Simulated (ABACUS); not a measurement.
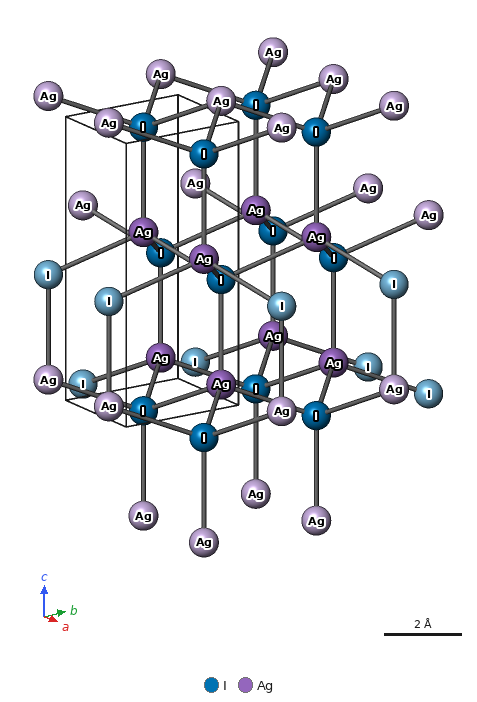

**Figure 1.** The input geometry (ball-and-stick view of the cell of the calculation, repeated 2 × 2 × 1, seen slightly off an axis; neighbours outside the cell are drawn fainter). An atom can appear more than once, as a periodic image.

**Run report: AgI, band-structure run (part 1 of 2)**

The run: band-structure run of AgI (P6₃mc, 4 atoms in the cell). Method and program: Kohn-Sham DFT of a periodic cell, LDA, PseudoDojo NC SR 0.4.1 LDA stringent, no spin polarisation (ABACUS 3.10.1).

The structure derives from an entry of the Crystallography Open Database.

The program's output:
```
ABACUS v3.10.1

               Atomic-orbital Based Ab-initio Computation at UStc

 ------------------------------------------------------------------------------------

 READING GENERAL INFORMATION
                           global_out_dir = OUT.AgI/
                           global_in_card = INPUT
                               pseudo_dir = ./
                              orbital_dir =
                                    DSIZE = 4
                                    GSIZE = 1

 READING UNITCELL INFORMATION
                                    ntype = 2
                  lattice constant (Bohr) = 1.88973
              lattice constant (Angstrom) = 1

 READING ATOM TYPE 1
                               atom label = I
                      L=0, number of zeta = 1
                      L=1, number of zeta = 1
                      L=2, number of zeta = 1
             number of atom for this type = 2

 READING ATOM TYPE 2
                               atom label = Ag
                      L=0, number of zeta = 1
                      L=1, number of zeta = 1
                      L=2, number of zeta = 1
             number of atom for this type = 2

                        TOTAL ATOM NUMBER = 4
DIRECT COORDINATES
    atom                   x                   y                   z     mag                  vx                  vy                  vz
taud_I1            0.3333333333        0.6666666667        0.5000000000  0.0000        0.0000000000        0.0000000000        0.0000000000
taud_I2            0.6666666667        0.3333333333        0.0000000000  0.0000        0.0000000000        0.0000000000        0.0000000000
taud_Ag1            0.3333333333        0.6666666667        0.1300000000  0.0000        0.0000000000        0.0000000000        0.0000000000
taud_Ag2            0.6666666667        0.3333333333        0.6300000000  0.0000        0.0000000000        0.0000000000        0.0000000000

                          Volume (Bohr^3) = 925.914
                             Volume (A^3) = 137.206

 Lattice vectors: (Cartesian coordinate: in unit of a_0)
                +4.59                  +0                  +0
               -2.295            +3.97506                  +0
                   +0                  +0               +7.52
 Reciprocal vectors: (Cartesian coordinate: in unit of 2 pi/a_0)
            +0.217865           +0.125784                  -0
                   -0           +0.251569                  -0
                   +0                  -0           +0.132979
 The esolver type has been set to : ksdft_pw

                PAO radial cut off (Bohr) = 7

 Read in pseudopotential file is I.upf
                     pseudopotential type = NC
          exchange-correlation functional = SLA PW NOGXNOGC
                 nonlocal core correction = 1
                        valence electrons = 17
                                     lmax = 2
                           number of zeta = 3
                     number of projectors = 6
                           L of projector = 0
                           L of projector = 0
                           L of projector = 1
                           L of projector = 1
                           L of projector = 2
                           L of projector = 2
 XC functional updated to : pz
          exchange-correlation functional = PZ
                PAO radial cut off (Bohr) = 7

 Read in pseudopotential file is Ag.upf
                     pseudopotential type = NC
          exchange-correlation functional = SLAPWNOGXNOGC
                 nonlocal core correction = 1
                        valence electrons = 19
                                     lmax = 2
                           number of zeta = 4
                     number of projectors = 6
                           L of projector = 0
                           L of projector = 0
                           L of projector = 1
                           L of projector = 1
                           L of projector = 2
                           L of projector = 2
 XC functional updated to : pz
          exchange-correlation functional = PZ
     initial pseudo atomic orbital number = 38

 SETUP THE ELECTRONS NUMBER
             electron number of element I = 17
       total electron number of element I = 34
            electron number of element Ag = 19
      total electron number of element Ag = 38
            AUTOSET number of electrons:  = 72
                           occupied bands = 36
                                   NBANDS = 50
                                   NLOCAL = 36

%%%%%%%%%%%%%%%%%%%%%%%%%%%%%%%%%%%%%%%%%%%%%%%%%%%%%%%%%%%%%%%%%%%%%%%%%%%%%%%%%%%%%%%%%%%%%%%%%%%%%%%%%%
 Warning: the number of valence electrons in pseudopotential > 7 for I: [Kr] 4d10 5s2 5p5
 Warning: the number of valence electrons in pseudopotential > 11 for Ag: [Kr] 4d10 5s1
 Pseudopotentials with additional electrons can yield (more) accurate outcomes, but may be less efficient.
 If you're confident that your chosen pseudopotential is appropriate, you can safely ignore this warning.
%%%%%%%%%%%%%%%%%%%%%%%%%%%%%%%%%%%%%%%%%%%%%%%%%%%%%%%%%%%%%%%%%%%%%%%%%%%%%%%%%%%%%%%%%%%%%%%%%%%%%%%%%%

 SETUP THE PLANE WAVE BASIS
 energy cutoff for charge/potential (unit:Ry) = 348
            fft grid for charge/potential = [ 54, 54, 90 ]
                        fft grid division = [ 1, 1, 1 ]
        big fft grid for charge/potential = [ 54, 54, 90 ]
                                     nbxx = 67068
                                     nrxx = 67068

 SETUP PLANE WAVES FOR CHARGE/POTENTIAL
                    number of plane waves = 101557
                         number of sticks = 1801

 PARALLEL PW FOR CHARGE/POTENTIAL
     PROC   COLUMNS(POT)             PW
        1            449          25387
        2            451          25391
        3            450          25388
        4            451          25391
 --------------- sum -------------------
        4           1801         101557
                            number of |g| = 4108
                                  max |g| = 31.4715
                                  min |g| = 0

----------- Double Check Mixing Parameters Begin ------------
mixing_type: broyden
mixing_beta: 0.7
mixing_gg0: 1
mixing_gg0_min: 0.1
mixing_ndim: 8
----------- Double Check Mixing Parameters End ------------

 LATTICE VECTORS: (CARTESIAN COORDINATE: IN UNIT OF A0)
                +4.59                  +0                  +0
               -2.295            +3.97506                  +0
                   +0                  +0               +7.52
                       right hand lattice = 1
                                   NORM_A = 4.59
                                   NORM_B = 4.59
                                   NORM_C = 7.52
                           ALPHA (DEGREE) = 90
                           BETA  (DEGREE) = 90
                           GAMMA (DEGREE) = 120

 The lattice vectors have been changed (STRU_SIMPLE.cif)

(for optimal symmetric configuration:)
                             BRAVAIS TYPE = 4
                     BRAVAIS LATTICE NAME = 04. Hexagonal cell
                                    ibrav = 4
                                    IBRAV = 4
                                  BRAVAIS = HEXAGONAL CELL
                       LATTICE CONSTANT A = 4.59
                                C/A RATIO = 1.63834
Original cell was already a primitive cell.
                        ROTATION MATRICES = 24
              PURE POINT GROUP OPERATIONS = 6
                   SPACE GROUP OPERATIONS = 12
                                       C2 = 0
                                       C3 = 2
                                       C4 = 0
                                       C6 = 0
                                       S1 = 3
                                       S3 = 0
                                       S4 = 0
                                       S6 = 0
                              POINT GROUP = C_3v
                                       C2 = 1
                                       C3 = 2
                                       C4 = 0
                                       C6 = 2
                                       S1 = 6
                                       S3 = 0
                                       S4 = 0
                                       S6 = 0
               POINT GROUP IN SPACE GROUP = C_6v

 SETUP K-POINTS
                                    nspin = 1
                   Input type of k points = Monkhorst-Pack(Gamma)
                                   nkstot = 108
                       right hand lattice = 1
(for reciprocal lattice: )
                             BRAVAIS TYPE = 4
                     BRAVAIS LATTICE NAME = 04. Hexagonal cell
                                    ibrav = 4
                       right hand lattice = 1
(for k-lattice: )
                             BRAVAIS TYPE = 4
                     BRAVAIS LATTICE NAME = 04. Hexagonal cell
                                    ibrav = 4
                       right hand lattice = 1
                        ROTATION MATRICES = 24
                               nkstot_ibz = 14
K-POINTS REDUCTION ACCORDING TO SYMMETRY
     IBZ    DIRECT_X    DIRECT_Y    DIRECT_Z  WEIGHT  ibz2bz
       1  0.00000000  0.00000000  0.00000000  0.0093       0
       2 -0.16666667  0.16666667  0.00000000  0.0556       1
       3 -0.33333333  0.33333333  0.00000000  0.0556       2
       4  0.50000000  0.50000000  0.00000000  0.0278       3
       5 -0.16666667  0.33333333  0.00000000  0.0556       7
       6  0.50000000  0.33333333  0.00000000  0.1111       8
       7  0.33333333  0.33333333  0.00000000  0.0185      14
       8  0.00000000  0.00000000  0.33333333  0.0185      36
       9 -0.16666667  0.16666667  0.33333333  0.1111      37
      10 -0.33333333  0.33333333  0.33333333  0.1111      38
      11  0.50000000  0.50000000  0.33333333  0.0556      39
      12 -0.16666667  0.33333333  0.33333333  0.1111      43
      13  0.50000000  0.33333333  0.33333333  0.2222      44
      14  0.33333333  0.33333333  0.33333333  0.0370      50

                               nkstot now = 14
[... K-POINTS DIRECT COORDINATES: 14 rows ...]

           k-point number in this process = 14
       minimum distributed K point number = 14
[... stars of the k points ...]

[... K-POINTS CARTESIAN COORDINATES: 14 rows ...]

[... K-POINTS DIRECT COORDINATES: 14 rows ...]

 SETUP PLANE WAVES FOR WAVE FUNCTIONS
     energy cutoff for wavefunc (unit:Ry) = 87
              fft grid for wave functions = [ 54, 54, 90 ]
                    number of plane waves = 15933
                         number of sticks = 517

 PARALLEL PW FOR WAVE FUNCTIONS
     PROC   COLUMNS(POT)             PW
        1            129           3985
        2            128           3982
        3            130           3984
        4            130           3982
 --------------- sum -------------------
        4            517          15933

 SETUP NONLOCAL PSEUDOPOTENTIALS IN PLANE WAVE BASIS
 I non-local projectors:
 projector 1 L=0
 projector 2 L=0
 projector 3 L=1
 projector 4 L=1
 projector 5 L=2
 projector 6 L=2
 Ag non-local projectors:
 projector 1 L=0
 projector 2 L=0
 projector 3 L=1
 projector 4 L=1
 projector 5 L=2
 projector 6 L=2
      TOTAL NUMBER OF NONLOCAL PROJECTORS = 72

 Init Non-Local PseudoPotential table :
 Init Non-Local-Pseudopotential done.

                                     npwx = 3165

 Make real space PAO into reciprocal space.
       max mesh points in Pseudopotential = 701
     dq(describe PAO in reciprocal space) = 0.01
                                    max q = 1124

 number of pseudo atomic orbitals for I is 3
WARNING: norm of atomic wavefunction # 2 of atomic type I is 0.999992, renormalized
WARNING: norm of atomic wavefunction # 3 of atomic type I is 0.999459, renormalized

 number of pseudo atomic orbitals for Ag is 4
WARNING: norm of atomic wavefunction # 3 of atomic type Ag is 0.999967, renormalized
WARNING: norm of atomic wavefunction # 4 of atomic type Ag is 0.995331, renormalized

 -------------------------------------------
 SELF-CONSISTENT
 -------------------------------------------
                                 init_chg = atomic

 PW ALGORITHM --------------- ION=   1  ELEC=   1--------------------------------

 Notice: Threshold on eigenvalues was too large.
 hsover_error=0.72 > DRHO=0.0559223
 Origin diag ethr = 0.01
 New diag ethr = 7.76699e-05

 Density error is 0.0608121322135
                          Error Threshold = 7.76698735667e-05
----------------------------------------------------------
     Energy           Rydberg                 eV
----------------------------------------------------------
 E_KohnSham     -1115.6895865984     -15179.7355770024
 E_Harris       -1121.2184484380     -15254.9596014762
 E_Fermi        0.5428926576         7.3864335454
----------------------------------------------------------

 PW ALGORITHM --------------- ION=   1  ELEC=   2--------------------------------

 Density error is 0.0383408106986
                          Error Threshold = 8.4461294741e-05
----------------------------------------------------------
     Energy           Rydberg                 eV
----------------------------------------------------------
 E_KohnSham     -1115.7065609344     -15179.9665246923
 E_Harris       -1111.3942971564     -15121.2951660322
 E_Fermi        0.5225261868         7.1093334945
----------------------------------------------------------

 PW ALGORITHM --------------- ION=   1  ELEC=   3--------------------------------

 Density error is 0.000310713354466
                          Error Threshold = 5.32511259703e-05
----------------------------------------------------------
     Energy           Rydberg                 eV
----------------------------------------------------------
 E_KohnSham     -1115.7144042407     -15180.0732383485
 E_Harris       -1115.8274203494     -15181.6109013925
 E_Fermi        0.5307670593         7.2214563178
----------------------------------------------------------

 PW ALGORITHM --------------- ION=   1  ELEC=   4--------------------------------

 Density error is 1.62396505059e-05
                          Error Threshold = 4.31546325647e-07
----------------------------------------------------------
     Energy           Rydberg                 eV
----------------------------------------------------------
 E_KohnSham     -1115.7144717444     -15180.0741567840
 E_Harris       -1115.7498208129     -15180.5551055339
 E_Fermi        0.5307258520         7.2208956635
----------------------------------------------------------

 PW ALGORITHM --------------- ION=   1  ELEC=   5--------------------------------

 Density error is 1.25125275717e-06
                          Error Threshold = 2.25550701471e-08
----------------------------------------------------------
     Energy           Rydberg                 eV
----------------------------------------------------------
 E_KohnSham     -1115.7144752214     -15180.0742040915
 E_Harris       -1115.6882211998     -15179.7169998019
 E_Fermi        0.5307343586         7.2210114012
----------------------------------------------------------

 PW ALGORITHM --------------- ION=   1  ELEC=   6--------------------------------

 Density error is 3.06381410224e-08
                          Error Threshold = 1.73785105163e-09
----------------------------------------------------------
     Energy           Rydberg                 eV
----------------------------------------------------------
 E_KohnSham     -1115.7144754613     -15180.0742073545
 E_Harris       -1115.7139242107     -15180.0667072056
 E_Fermi        0.5308137281         7.2220912794
----------------------------------------------------------
```

Command: `OMP_NUM_THREADS=1 mpirun -np 4 abacus > log`.
